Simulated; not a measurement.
Nudged elastic band, with input and output: Al16P16H (part 4 of 4)

Continued. System: Al16P16H (defect cell, 33 atoms in the cell). Method: DFT PBEsol, scalar-relativistic, plane waves, PAW, spin-polarised; cutoff 420 eV, 2×2×2 k-mesh, Gaussian smearing of 0.02 eV, collinear spins. The structure derives from a Materials Project entry. It belongs to a series of runs on one base structure; here: climbing-image band for the jump of H by 0.99 A.

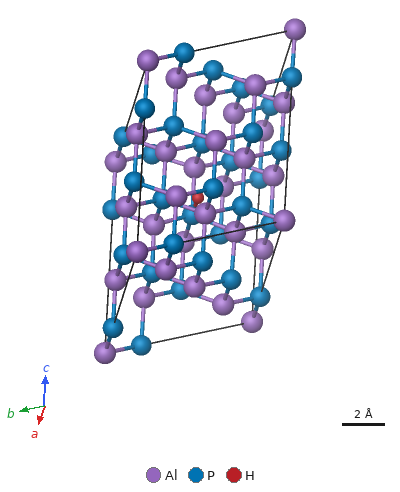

*The structure as given in the input (ball-and-stick view of the cell of the calculation, seen at an oblique angle). An atom can appear more than once, as a periodic image.*

**Input**
```yaml
crystal:
  lattice:
    - [-5.4711284545, 5.4711284545, -5.4711284545]
    - [5.4711284545, -5.4711284545, -5.4711284545]
    - [-5.4711284545, -5.4711284545, 5.4711284545]
  atoms:
    - { symbol: Al, position: [0.4937891238, 0.2424795814, 0.2424481721] }
    - { symbol: Al, position: [0.2500145609, 0.2509473689, 0.4999981173] }
    - { symbol: Al, position: [0.0010166859, 0.2505895067, 0.7504576669] }
    - { symbol: Al, position: [0.750562817, 0.0001276391, 0.2495418164] }
    - { symbol: Al, position: [0.7505468598, 0.2494729293, 0.0001331114] }
    - { symbol: Al, position: [0.4988072186, 0.0007209327, 0.5000001738] }
    - { symbol: Al, position: [0.2503743674, -0.0001752865, 0.7493294145] }
    - { symbol: Al, position: [0.0010403199, 0.7504847279, 0.2506645237] }
    - { symbol: Al, position: [0.9980319321, 0.9992090016, 0.9992071948] }
    - { symbol: Al, position: [0.7512016696, 0.7573281189, 0.5000050863] }
    - { symbol: Al, position: [0.4990774604, 0.749078779, 0.7491125495] }
    - { symbol: Al, position: [0.2499854391, 0.4999652642, 0.2509032543] }
    - { symbol: Al, position: [0.2504035566, 0.7493311697, -0.0001324492] }
    - { symbol: Al, position: [0.0008885898, 0.5000308372, 0.5000015974] }
    - { symbol: Al, position: [0.7513224372, 0.5000344695, 0.7575263595] }
    - { symbol: Al, position: [0.4988208613, 0.5000013474, 0.0007826137] }
    - { symbol: P, position: [0.5003315473, -0.001651224, 0.2497483022] }
    - { symbol: P, position: [0.2495586647, 0.0008556112, 0.4999961206] }
    - { symbol: P, position: [0.0019070195, 0.0015504038, 0.7513149794] }
    - { symbol: P, position: [0.7505871312, 0.7502266898, 0.2486823481] }
    - { symbol: P, position: [0.7487124275, -0.0008682018, -0.0008191943] }
    - { symbol: P, position: [0.4994157276, 0.7514490128, 0.5000077486] }
    - { symbol: P, position: [0.2496095164, 0.7500304299, 0.7500566313] }
    - { symbol: P, position: [-0.0004314109, 0.4999737847, 0.2499529671] }
    - { symbol: P, position: [0.0019889151, 0.7513850964, 0.0016720062] }
    - { symbol: P, position: [0.7323027189, 0.4998830965, 0.4999847629] }
    - { symbol: P, position: [0.4994755295, 0.5000028548, 0.7515268322] }
    - { symbol: P, position: [0.2479472729, 0.2484592514, 0.2484629351] }
    - { symbol: P, position: [0.2495319611, 0.49994796, 0.0008246828] }
    - { symbol: P, position: [-0.0004185088, 0.2499986526, 0.4999998262] }
    - { symbol: P, position: [0.7505784469, 0.248610757, 0.7502464282] }
    - { symbol: P, position: [0.5003208452, 0.2497158931, -0.0016823876] }
    - { symbol: H, position: [0.562564732, 0.4987395243, 0.4997973165], spin: 0.17 }
basis:
  ecutwfc: 420
  xc_grid: 2
kpoints:
  mp_grid: { grid: [2, 2, 2], shift: [0.5, 0.5, 0.5] }
hamiltonian:
  xc: pbesol
scf:
  occupations: { method: gaussian, width: 0.02 }
output:
  forces: true
magnetization:
  spin_polarized: true
neb:
  images: 5
  f_tol: 0.05
  max_iterations: 70
  order_check: false
  final_atoms:
    - { symbol: Al, position: [0.4999652642, 0.2499854391, 0.2509032543] }
    - { symbol: Al, position: [0.2509473689, 0.2500145609, 0.4999981173] }
    - { symbol: Al, position: [-0.0001752865, 0.2503743674, 0.7493294145] }
    - { symbol: Al, position: [0.7504847279, 0.0010403199, 0.2506645237] }
    - { symbol: Al, position: [0.7493311697, 0.2504035566, -0.0001324492] }
    - { symbol: Al, position: [0.5000308372, 0.0008885898, 0.5000015974] }
    - { symbol: Al, position: [0.2505895067, 0.0010166859, 0.7504576669] }
    - { symbol: Al, position: [0.0001276391, 0.750562817, 0.2495418164] }
    - { symbol: Al, position: [0.9992090016, 0.9980319321, 0.9992071948] }
    - { symbol: Al, position: [0.7573281189, 0.7512016696, 0.5000050863] }
    - { symbol: Al, position: [0.5000344695, 0.7513224372, 0.7575263595] }
    - { symbol: Al, position: [0.2424795814, 0.4937891238, 0.2424481721] }
    - { symbol: Al, position: [0.2494729293, 0.7505468598, 0.0001331114] }
    - { symbol: Al, position: [0.0007209327, 0.4988072186, 0.5000001738] }
    - { symbol: Al, position: [0.749078779, 0.4990774604, 0.7491125495] }
    - { symbol: Al, position: [0.5000013474, 0.4988208613, 0.0007826137] }
    - { symbol: P, position: [0.4999737847, -0.0004314109, 0.2499529671] }
    - { symbol: P, position: [0.2499986526, -0.0004185088, 0.4999998262] }
    - { symbol: P, position: [0.0015504038, 0.0019070195, 0.7513149794] }
    - { symbol: P, position: [0.7502266898, 0.7505871312, 0.2486823481] }
    - { symbol: P, position: [0.7513850964, 0.0019889151, 0.0016720062] }
    - { symbol: P, position: [0.4998830965, 0.7323027189, 0.4999847629] }
    - { symbol: P, position: [0.248610757, 0.7505784469, 0.7502464282] }
    - { symbol: P, position: [-0.001651224, 0.5003315473, 0.2497483022] }
    - { symbol: P, position: [-0.0008682018, 0.7487124275, -0.0008191943] }
    - { symbol: P, position: [0.7514490128, 0.4994157276, 0.5000077486] }
    - { symbol: P, position: [0.5000028548, 0.4994755295, 0.7515268322] }
    - { symbol: P, position: [0.2484592514, 0.2479472729, 0.2484629351] }
    - { symbol: P, position: [0.2497158931, 0.5003208452, -0.0016823876] }
    - { symbol: P, position: [0.0008556112, 0.2495586647, 0.4999961206] }
    - { symbol: P, position: [0.7500304299, 0.2496095164, 0.7500566313] }
    - { symbol: P, position: [0.49994796, 0.2495319611, 0.0008246828] }
    - { symbol: H, position: [0.4987395243, 0.562564732, 0.4997973165] }
```

Launch command:
```bash
dft run input.yaml --threads 4 --pin off --max-ram 10240MiB --backend cpu --events-out ev --progress --plain --runs-dir out
```

**Summary**

```csv
quantity,value
outcome,converged
"highest image above the start",0.090 eV
"highest image above the end",0.090 eV
electrons treated,129
hardware,"4 threads of Arm Neoverse V2, 24 GiB of memory available, shared host"
wall time,10 min (CPU time 29 min)
peak memory,4.6 GiB
```

The order of the saddle point was not checked.
